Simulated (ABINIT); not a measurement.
## Geometry relaxation of YSn$_{3}$ (part 1 of 3)

- system: YSn$_{3}$ (4 atoms in the cell)
- method: Kohn-Sham DFT of a periodic cell, LDA, JTH PAW LDA v2.0, no spin polarisation (ABINIT 10.8.3)

The structure derives from a Materials Project entry.

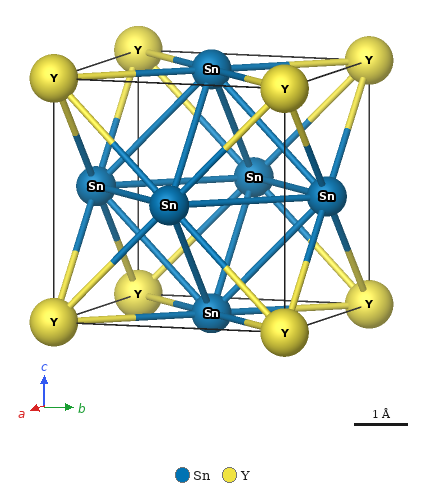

Fig. 1: The input geometry (ball-and-stick view of the cell of the calculation, seen slightly off an axis). An atom can appear more than once, as a periodic image.

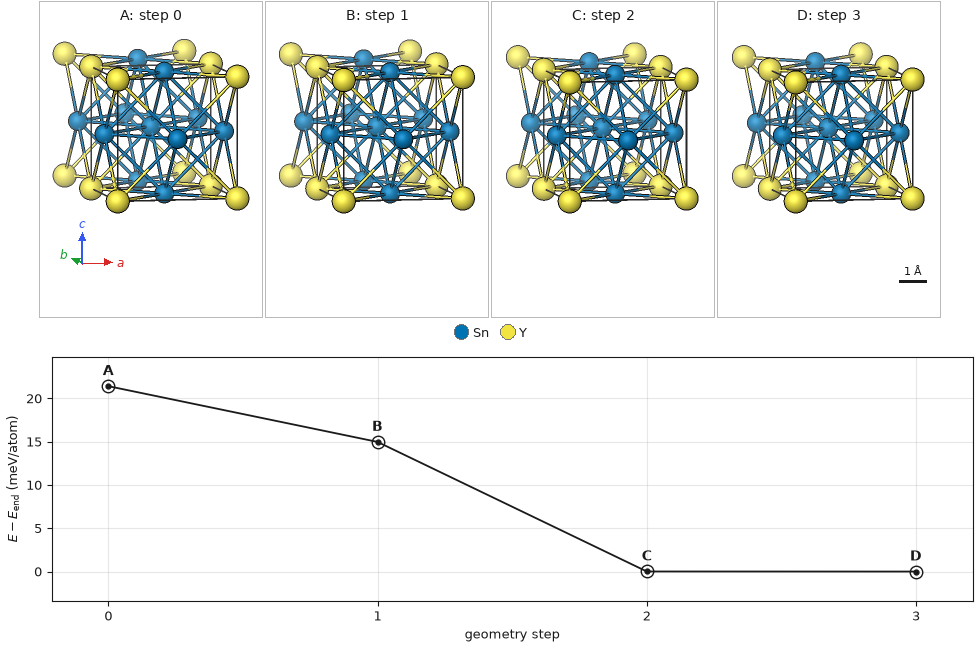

Fig. 2: Frames of the relaxation (ball-and-stick view of the cell of the calculation, repeated 1 × 2 × 1, seen slightly off an axis) above the curves, on which the letters mark them (steps are counted from 0).

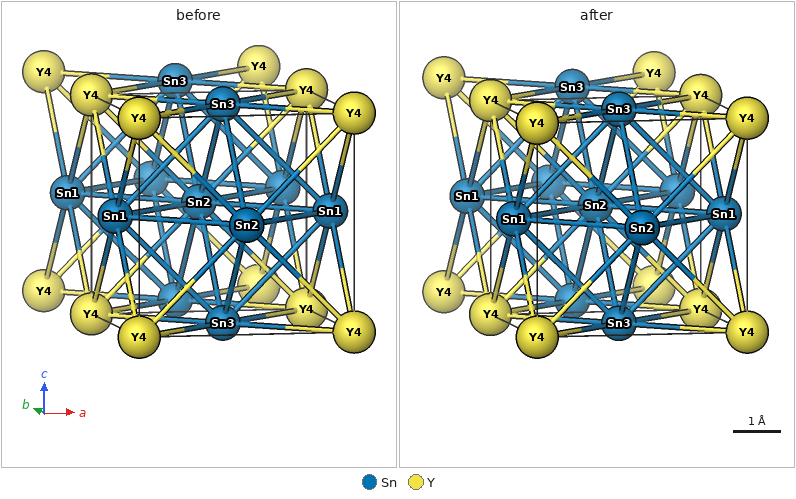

Fig. 3: Before (left) and after (right) the relaxation, at one scale (ball-and-stick view of the cell of the calculation, repeated 1 × 2 × 1, seen slightly off an axis). No atom moves by more than 0.005 Å relative to the cell. The volume changes by −6.7 %, with a = b = c 4.700 → 4.593 Å (−2.3 %). Distances before and after: Sn1–Y4 3.324 → 3.247 Å, Sn1–Sn2 3.324 → 3.247 Å. The space group stays Pm-3m (No. 221). The energy falls by 21.4 meV per atom in 3 geometry steps. All forces vanish by symmetry, so only the cell relaxes. (Atoms are counted from 1 in the order of the input.)

The input and output of the run follow.

## The input
```
# Pseudopotentials
pp_dirpath "./"
pseudos "Sn.LDA_PW-JTH.xml, Y.LDA_PW-JTH.xml"

# Structure
acell 8.8823359229 8.8823359229 8.8823359229
rprim
     1.0000000000     0.0000000000     0.0000000000
     0.0000000000     1.0000000000     0.0000000000
     0.0000000000     0.0000000000     1.0000000000
ntypat 2
znucl 50 39
natom 4
typat 1 1 1 2
chkprim 0
chksymtnons 0
tolsym 1.0e-6
xred
            0.0            1/2            1/2
            1/2            0.0            1/2
            1/2            1/2            0.0
            0.0            0.0            0.0

# Plane-wave basis
ecut 22.0
pawecutdg 44.0
ecutsm 0.5

# k points
kptopt 1
ngkpt 4 4 4
nshiftk 1
shiftk 0.0 0.0 0.0

# Exchange and correlation
ixc 7

# Bands and occupations
nband 32
occopt 3
tsmear 0.05 eV

# SCF cycle
nstep 80
tolvrs 1.0e-10

# Output
iomode 3
prteig 0
prtebands 0
prtwf 0
prtden 0

# Relaxation
ionmov 2
optcell 2
ntime 50
tolmxf 2.0e-5
dilatmx 1.08
```

Command:
```bash
abinit run.abi > log 2>&1
```

## Log
```
.Version 10.8.3 of ABINIT
 Symmetries : space group Pm -3 m (#221); Bravais cP (primitive cubic)
================================================================================
 Values of the parameters that define the memory need of the present run
     intxc =       0    ionmov =       2      iscf =      17    lmnmax =      18
     lnmax =       6     mgfft =      45  mpssoang =       3    mqgrid =    3001
     natom =       4  nloc_mem =       2    nspden =       1   nspinor =       1
    nsppol =       1      nsym =      48    n1xccc =       1    ntypat =       2
    occopt =       3   xclevel =       1
       mpw =        4380          nfft =       91125          nkpt =          10
 PAW method is used; the additional fine FFT grid is defined by:
   mgfftf=        60    nfftf =    216000
================================================================================
================================================================================

--------------------------------------------------------------------------------
------------- Echo of variables that govern the present computation ------------
--------------------------------------------------------------------------------
 -outvars: echo values of preprocessed input variables --------
            acell      8.8823359229E+00  8.8823359229E+00  8.8823359229E+00 Bohr
              amu      1.18710000E+02  8.89058500E+01
          chkprim           0
      chksymtnons           0
          dilatmx      1.08000000E+00
             ecut      2.20000000E+01 Hartree
           ecutsm      5.00000000E-01 Hartree
           ionmov           2
              ixc           7
         kptrlatt        4    0    0      0    4    0      0    0    4
          kptrlen      3.55293437E+01
            natom           4
            nband          32
            ngfft          45      45      45
          ngfftdg          60      60      60
             nkpt          10
            nstep          80
             nsym          48
            ntime          50
           ntypat           2
           occopt           3
          optcell           2
        pawecutdg      4.40000000E+01 Hartree
           prtden           0
        prtebands           0
           prteig           0
            prtwf           0
          spgroup         221
           tolmxf      2.00000000E-05
           tolsym      1.00000000E-06
           tolvrs      1.00000000E-10
           tsmear      1.83746611E-03 Hartree
            typat      1  1  1  2
           useylm           1
           xangst      0.0000000000E+00  2.3501648734E+00  2.3501648734E+00
                       2.3501648734E+00  0.0000000000E+00  2.3501648734E+00
                       2.3501648734E+00  2.3501648734E+00  0.0000000000E+00
                       0.0000000000E+00  0.0000000000E+00  0.0000000000E+00
            xcart      0.0000000000E+00  4.4411679614E+00  4.4411679614E+00
                       4.4411679614E+00  0.0000000000E+00  4.4411679614E+00
                       4.4411679614E+00  4.4411679614E+00  0.0000000000E+00
                       0.0000000000E+00  0.0000000000E+00  0.0000000000E+00
             xred      0.0000000000E+00  5.0000000000E-01  5.0000000000E-01
                       5.0000000000E-01  0.0000000000E+00  5.0000000000E-01
                       5.0000000000E-01  5.0000000000E-01  0.0000000000E+00
                       0.0000000000E+00  0.0000000000E+00  0.0000000000E+00
            znucl       50.00000   39.00000

================================================================================

 chkinp: Checking input parameters for consistency.

================================================================================
== DATASET  1 ==================================================================

--- !DatasetInfo
iteration_state: {dtset: 1, }
dimensions: {natom: 4, nkpt: 10, mband: 32, nsppol: 1, nspinor: 1, nspden: 1, mpw: 4380, }
cutoff_energies: {ecut:  22.0, pawecutdg:  44.0, }
electrons: {nelect:   5.30000000E+01, charge:   0.00000000E+00, occopt:   3.00000000E+00, tsmear:   1.83746611E-03, }
meta: {optdriver: 0, ionmov: 2, optcell: 2, iscf: 17, paral_kgb: 0, }
...

 Exchange-correlation functional for the present dataset will be:
  LDA: Perdew-Wang 92 LSD fit to Ceperley-Alder data - ixc=7
  J.P.Perdew and Y.Wang, PRB 45, 13244 (1992)

 Real(R)+Recip(G) space primitive vectors, cartesian coordinates (Bohr,Bohr^-1):
 R(1)=  8.8823359  0.0000000  0.0000000  G(1)=  0.1125830  0.0000000  0.0000000
 R(2)=  0.0000000  8.8823359  0.0000000  G(2)=  0.0000000  0.1125830  0.0000000
 R(3)=  0.0000000  0.0000000  8.8823359  G(3)=  0.0000000  0.0000000  0.1125830
 Unit cell volume ucvol=  7.0077981E+02 bohr^3
 Angles (23,13,12)=  9.00000000E+01  9.00000000E+01  9.00000000E+01 degrees

 Coarse grid specifications (used for wave-functions):

 getcut: wavevector=  0.0000  0.0000  0.0000  ngfft=  45  45  45
         ecut(hartree)=     25.661   => boxcut(ratio)=   2.17233

 Fine grid specifications (used for densities):

 getcut: wavevector=  0.0000  0.0000  0.0000  ngfft=  60  60  60
         ecut(hartree)=     51.322   => boxcut(ratio)=   2.09464

--- Pseudopotential description ------------------------------------------------
- pspini: atom type   1  psp file is ./Sn.LDA_PW-JTH.xml
 Pseudopotential format is: paw10
 basis_size (lnmax)=  6 (lmn_size= 18), orbitals=   0   0   1   1   2   2
 Spheres core radius: rc_sph= 2.51086398
 Shapefunction is BESSEL type: shapef(r,l)=aa(1,l)*jl(q(1,l)*r)+aa(2,l)*jl(q(2,l)*r)
 Radius for shape functions =  1.40702157
 Compensation charge density is not taken into account in XC energy/potential

- pspini: atom type   2  psp file is ./Y.LDA_PW-JTH.xml
 Pseudopotential format is: paw10
 basis_size (lnmax)=  6 (lmn_size= 18), orbitals=   0   0   1   1   2   2
 Spheres core radius: rc_sph= 2.22006614
 Shapefunction is BESSEL type: shapef(r,l)=aa(1,l)*jl(q(1,l)*r)+aa(2,l)*jl(q(2,l)*r)
 Radius for shape functions =  1.86063522
 Compensation charge density is not taken into account in XC energy/potential

   4.71608176E+03                                ecore*ucvol(ha*bohr**3)
--------------------------------------------------------------------------------

================================================================================

=== [ionmov= 2] Broyden-Fletcher-Goldfarb-Shanno method (forces)
================================================================================

--- Iteration: ( 1/50) Internal Cycle: (1/1)
--------------------------------------------------------------------------------

---SELF-CONSISTENT-FIELD CONVERGENCE--------------------------------------------

--- !BeginCycle
iteration_state: {dtset: 1, itime: 1, icycle: 1, }
solver: {iscf: 17, nstep: 80, nline: 4, wfoptalg: 10, }
tolerances: {tolvrs: 1.00E-10, }
...

     iter   Etot(hartree)      deltaE(h)  residm     nres2
 ETOT  1  -248.25189763404    -2.483E+02 2.309E-01 5.108E+00
 ETOT  2  -248.53870754786    -2.868E-01 5.092E-02 1.372E+00
 ETOT  3  -248.53799597823     7.116E-04 4.959E-03 3.696E-01
 ETOT  4  -248.53764488218     3.511E-04 3.321E-03 3.203E-03
 ETOT  5  -248.53765008348    -5.201E-06 9.925E-04 3.359E-03
 ETOT  6  -248.53764579542     4.288E-06 6.633E-04 5.504E-05
 ETOT  7  -248.53764563785     1.576E-07 4.335E-04 4.031E-06
 ETOT  8  -248.53764564765    -9.799E-09 1.026E-03 1.889E-06
 ETOT  9  -248.53764564653     1.113E-09 5.441E-04 3.332E-07
 ETOT 10  -248.53764564617     3.688E-10 1.149E-03 1.540E-08
 ETOT 11  -248.53764564614     2.791E-11 4.937E-04 5.651E-10
 ETOT 12  -248.53764564614     1.393E-12 9.423E-04 2.133E-11

 At SCF step   12       nres2   =  2.13E-11 < tolvrs=  1.00E-10 =>converged.

 Cartesian components of stress tensor (hartree/bohr^3)
  sigma(1 1)=  1.27743901E-04  sigma(3 2)=  0.00000000E+00
  sigma(2 2)=  1.27743901E-04  sigma(3 1)=  0.00000000E+00
  sigma(3 3)=  1.27743901E-04  sigma(2 1)=  0.00000000E+00

--- !ResultsGS
iteration_state: {dtset: 1, itime: 1, icycle: 1, }
comment   : Summary of ground state results
lattice_vectors:
- [  8.8823359,   0.0000000,   0.0000000, ]
- [  0.0000000,   8.8823359,   0.0000000, ]
- [  0.0000000,   0.0000000,   8.8823359, ]
lattice_lengths: [   8.88234,    8.88234,    8.88234, ]
lattice_angles: [ 90.000,  90.000,  90.000, ] # degrees, (23, 13, 12)
lattice_volume:   7.0077981E+02
convergence: {deltae:  1.393E-12, res2:  2.133E-11, residm:  9.423E-04, diffor: null, }
etotal    :  -2.48537646E+02
entropy   :   0.00000000E+00
fermie    :   2.88465176E-01
cartesian_stress_tensor: # hartree/bohr^3
- [  1.27743901E-04,   0.00000000E+00,   0.00000000E+00, ]
- [  0.00000000E+00,   1.27743901E-04,   0.00000000E+00, ]
- [  0.00000000E+00,   0.00000000E+00,   1.27743901E-04, ]
pressure_GPa:  -3.7584E+00
xred      :
- [  0.0000E+00,   5.0000E-01,   5.0000E-01, Sn]
- [  5.0000E-01,   0.0000E+00,   5.0000E-01, Sn]
- [  5.0000E-01,   5.0000E-01,   0.0000E+00, Sn]
- [  0.0000E+00,   0.0000E+00,   0.0000E+00,  Y]
cartesian_forces: # hartree/bohr
- [ -0.00000000E+00,  -0.00000000E+00,  -0.00000000E+00, ]
- [ -0.00000000E+00,  -0.00000000E+00,  -0.00000000E+00, ]
- [ -0.00000000E+00,  -0.00000000E+00,  -0.00000000E+00, ]
- [ -0.00000000E+00,  -0.00000000E+00,  -0.00000000E+00, ]
force_length_stats: {min:   0.00000000E+00, max:   0.00000000E+00, mean:   0.00000000E+00, }
...

 Integrated electronic density in atomic spheres:
 ------------------------------------------------
 Atom  Sphere_radius  Integrated_density
    1        2.51086         11.94490603
    2        2.51086         11.94490603
    3        2.51086         11.94490603
    4        2.22007          8.03937949

---OUTPUT-----------------------------------------------------------------------

 Cartesian coordinates (xcart) [bohr]
  0.00000000000000E+00  4.44116796145000E+00  4.44116796145000E+00
  4.44116796145000E+00  0.00000000000000E+00  4.44116796145000E+00
  4.44116796145000E+00  4.44116796145000E+00  0.00000000000000E+00
  0.00000000000000E+00  0.00000000000000E+00  0.00000000000000E+00
 Reduced coordinates (xred)
  0.00000000000000E+00  5.00000000000000E-01  5.00000000000000E-01
  5.00000000000000E-01  0.00000000000000E+00  5.00000000000000E-01
  5.00000000000000E-01  5.00000000000000E-01  0.00000000000000E+00
  0.00000000000000E+00  0.00000000000000E+00  0.00000000000000E+00
 Cartesian forces (fcart) [Ha/bohr]; max,rms= 0.00000E+00 0.00000E+00 (free atoms)
 -0.00000000000000E+00 -0.00000000000000E+00 -0.00000000000000E+00
 -0.00000000000000E+00 -0.00000000000000E+00 -0.00000000000000E+00
 -0.00000000000000E+00 -0.00000000000000E+00 -0.00000000000000E+00
 -0.00000000000000E+00 -0.00000000000000E+00 -0.00000000000000E+00
 Gradient of E wrt nuclear positions in reduced coordinates (gred)
  0.00000000000000E+00  0.00000000000000E+00  0.00000000000000E+00
  0.00000000000000E+00  0.00000000000000E+00  0.00000000000000E+00
  0.00000000000000E+00  0.00000000000000E+00  0.00000000000000E+00
  0.00000000000000E+00  0.00000000000000E+00  0.00000000000000E+00
 Scale of Primitive Cell (acell) [bohr]
  8.88233592290000E+00  8.88233592290000E+00  8.88233592290000E+00
 Real space primitive translations (rprimd) [bohr]
  8.88233592290000E+00  0.00000000000000E+00  0.00000000000000E+00
  0.00000000000000E+00  8.88233592290000E+00  0.00000000000000E+00
  0.00000000000000E+00  0.00000000000000E+00  8.88233592290000E+00
 Unitary Cell Volume (ucvol) [Bohr^3]=  7.00779810771037E+02
 Angles (23,13,12)= [degrees]
  9.00000000000000E+01  9.00000000000000E+01  9.00000000000000E+01
 Lengths [Bohr]
  8.88233592290000E+00  8.88233592290000E+00  8.88233592290000E+00
 Stress tensor in cartesian coordinates (strten) [Ha/bohr^3]
  1.27743901036334E-04  0.00000000000000E+00  0.00000000000000E+00
  0.00000000000000E+00  1.27743901036351E-04  0.00000000000000E+00
  0.00000000000000E+00  0.00000000000000E+00  1.27743901036344E-04
 Total energy (etotal) [Ha]= -2.48537645646136E+02

--- Iteration: ( 2/50) Internal Cycle: (1/1)
--------------------------------------------------------------------------------

---SELF-CONSISTENT-FIELD CONVERGENCE--------------------------------------------

--- !BeginCycle
iteration_state: {dtset: 1, itime: 2, icycle: 1, }
solver: {iscf: 17, nstep: 80, nline: 4, wfoptalg: 10, }
tolerances: {tolvrs: 1.00E-10, }
...

     iter   Etot(hartree)      deltaE(h)  residm     nres2
 ETOT  1  -248.54667841743    -2.485E+02 2.085E+00 2.754E+00
 ETOT  2  -248.53840550180     8.273E-03 8.673E-01 1.563E-01
 ETOT  3  -248.53855029113    -1.448E-04 2.140E-01 5.032E-02
 ETOT  4  -248.53859198495    -4.169E-05 1.507E-01 1.606E-04
 ETOT  5  -248.53859241530    -4.303E-07 4.039E-02 1.340E-05
 ETOT  6  -248.53859240847     6.830E-09 1.586E-02 1.152E-06
 ETOT  7  -248.53859240233     6.139E-09 4.336E-03 8.854E-08
 ETOT  8  -248.53859240276    -4.329E-10 1.752E-03 4.656E-08
 ETOT  9  -248.53859240262     1.373E-10 5.037E-04 2.086E-09
 ETOT 10  -248.53859240262     2.075E-12 2.760E-04 4.520E-11

 At SCF step   10       nres2   =  4.52E-11 < tolvrs=  1.00E-10 =>converged.

 Cartesian components of stress tensor (hartree/bohr^3)
  sigma(1 1)=  1.08097100E-04  sigma(3 2)=  0.00000000E+00
  sigma(2 2)=  1.08097100E-04  sigma(3 1)=  0.00000000E+00
  sigma(3 3)=  1.08097100E-04  sigma(2 1)=  0.00000000E+00
```

The LDA cell relaxation behind this (4 atoms in its input) took 94 s on one thread of AMD EPYC 9R45 (Zen 5). The host was shared with other jobs.
